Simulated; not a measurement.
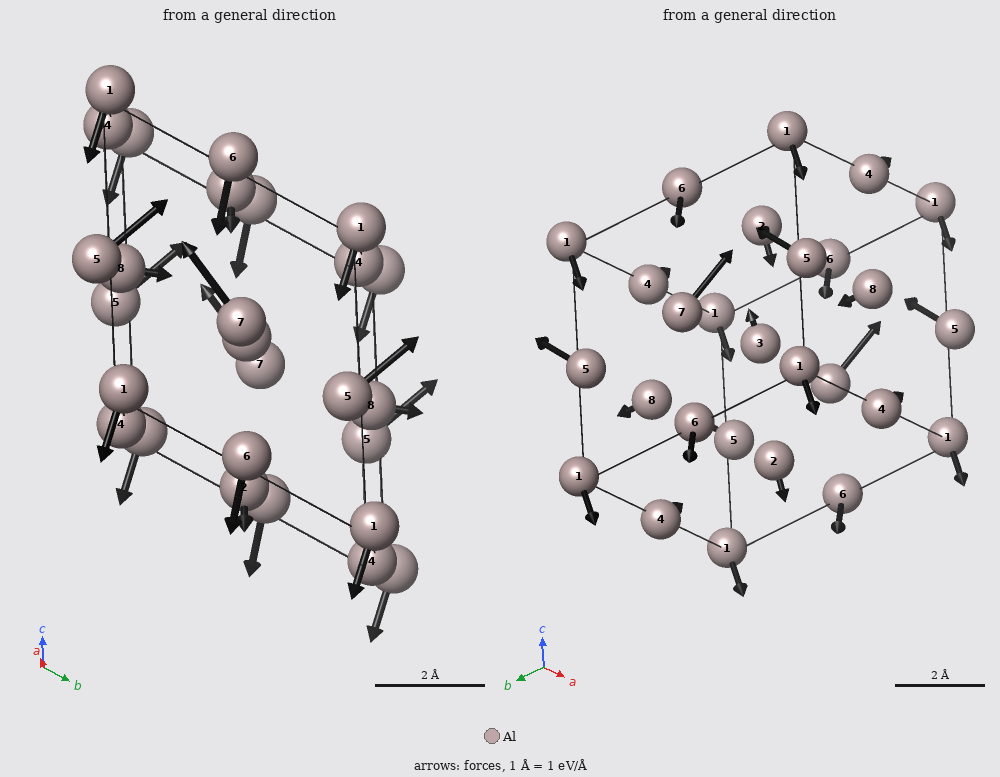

Shown here is a spheres-only view of the crystal, taken from two general directions. The box is the cell (the run's own, in a reduced setting); atoms on or close to its faces, edges and corners are drawn wherever they repeat. The arrows are the computed forces on the atoms.

System: Al. Level of theory and settings: DFT PBEsol+D3(BJ), scalar-relativistic, plane waves, PAW, a kinetic-energy cutoff of 420 eV, k-points about 0.10 Å⁻¹ apart, Gaussian smearing of 0.15 eV, no spin polarisation.

Is the structure at rest?

No. The atoms still feel forces of up to about 1.5 eV/Å, far above a usual threshold of 0.01 to 0.03 eV/Å.

Provenance: a structure as deposited in the Crystallography Open Database. The cell was then strained or its atoms displaced on purpose. A calculation with the program used it as input.

Run time: the PBEsol+D3(BJ) single point behind this (8 atoms in its input) took 2.8 min of wall time on one thread of Intel Xeon 6975P-C (Granite Rapids), with a peak memory of 2.2 GiB. The host was shared, and the program was a development build.
